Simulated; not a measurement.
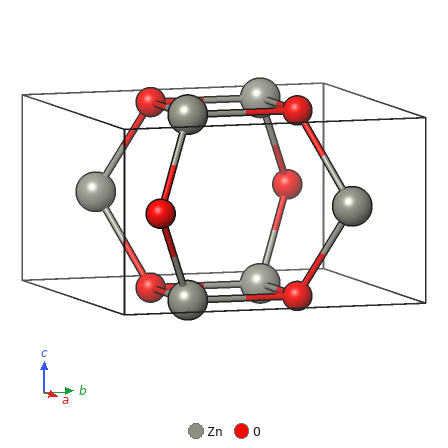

System: ZnO, space group P4_2/mnm (No. 136). The picture shows the conventional cell.

Input file:
```
crystal:
  lattice:
    - [5.5159052452, 0.0, 0.0]
    - [0.0, 5.5159052452, 0.0]
    - [0.0, 0.0, 3.2399906075]
  atoms:
    - { symbol: Zn, position: [0.181954262, 0.181954262, 0.5] }
    - { symbol: Zn, position: [0.818045738, 0.818045738, 0.5] }
    - { symbol: Zn, position: [0.681954262, 0.318045738, 0.0] }
    - { symbol: Zn, position: [0.318045738, 0.681954262, 0.0] }
    - { symbol: O, position: [0.8181033525, 0.1818966475, 0.5] }
    - { symbol: O, position: [0.1818966475, 0.8181033525, 0.5] }
    - { symbol: O, position: [0.6818966475, 0.6818966475, 0.0] }
    - { symbol: O, position: [0.3181033525, 0.3181033525, 0.0] }
kpoints:
  mp_grid: { grid: [4, 4, 6] }
hamiltonian:
  xc: pbesol
scf:
  occupations: { method: fixed }
phonons:
  method: dfpt
  dielectric: true
  qpoints: [[0, 0, 0]]
  rigid_motions: translations
```

Run as:
```bash
dft run input.yaml --threads 4 --pin off --max-ram 6451MiB --backend cpu --events-out ev --progress --plain --runs-dir out
```

Method: perturbation theory at the zone centre of a relaxed insulator, optical modes (intensities summed over a level), dielectric tensors and Born charges, a negative frequency is imaginary, spin-unpolarised plane waves. Level: PBEsol.

periodic directions 3; potentials PAW; wave cutoff 420 eV; k mesh 4×4×6.

Describe the result: the infrared spectrum of the zone-centre phonons.

The strongest infrared line is at 356.1 cm⁻¹, followed by 438.2 (64 % of it) and 482.5 (14 % of it).

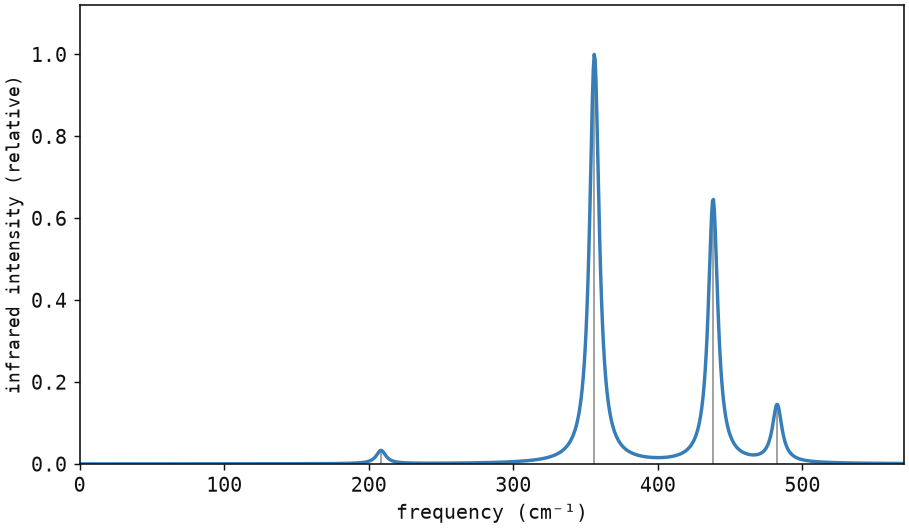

Lines are broadened by Lorentzians of 8 cm⁻¹ full width; the spectrum is scaled to its strongest line. These are zero-field (TO) frequencies; inactive modes don't show.

Caveats: response not fully shown to be converged on the k mesh.

Run time: the PBEsol phonon run behind this took 50 s of wall time on 4 threads of Intel Xeon 6975P-C (Granite Rapids), with a peak memory of 1.4 GiB. The host was shared with other jobs. The program was a development build.
